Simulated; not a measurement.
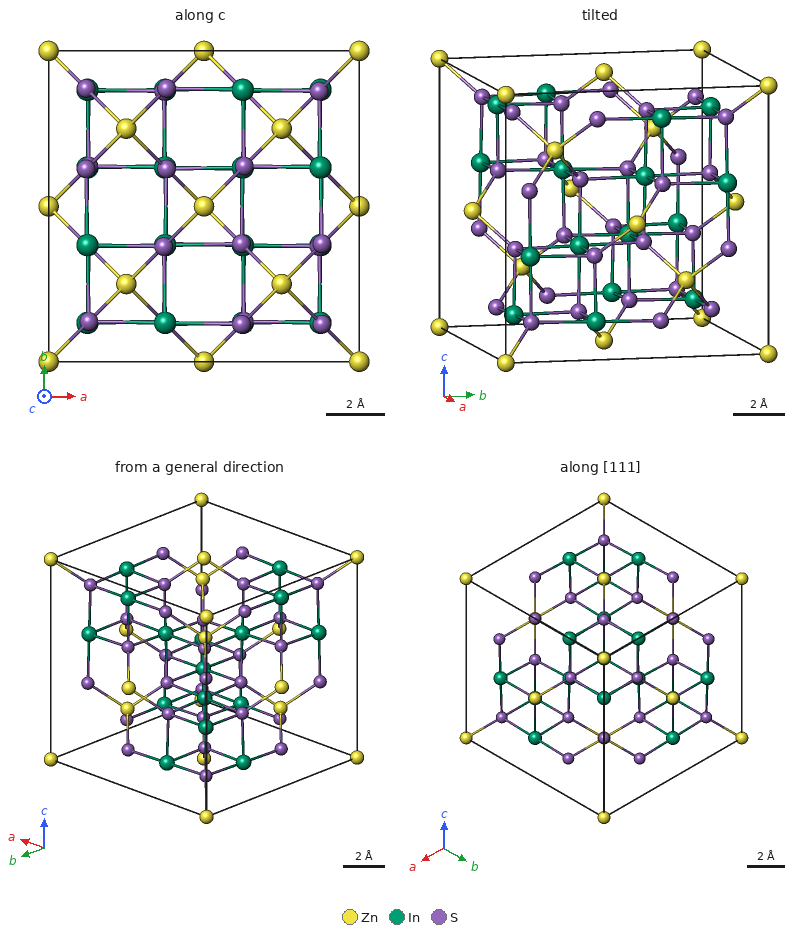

View along the c axis, slightly off an axis, from a general direction and along [111], drawn as a ball-and-stick model. One conventional unit cell is framed, with atoms on its boundary repeated.

The composition is ZnIn$_{2}$S$_{4}$.

**Name the structure type.**

Spinel.

**To which atoms is each S bonded?**

Each S has three In and one Zn (about 2.6 Å to In, 2.4 Å to Zn).

**What lies around In?**

Each In has six S in an octahedral arrangement at about 2.6 Å.

**What extended units do the bonds make?**

The bonds build a three-dimensional framework.

The initial geometry was a structure listed in the Materials Project. Earlier steps of the study may have refined or changed the cell and positions. It was set up as input for a calculation with the program.

Timing: the run behind this (14 atoms in its input) was stopped at its time limit after 3.9 min of wall time on one thread of Arm Neoverse V1. The host was shared with other jobs. The program was a development build.
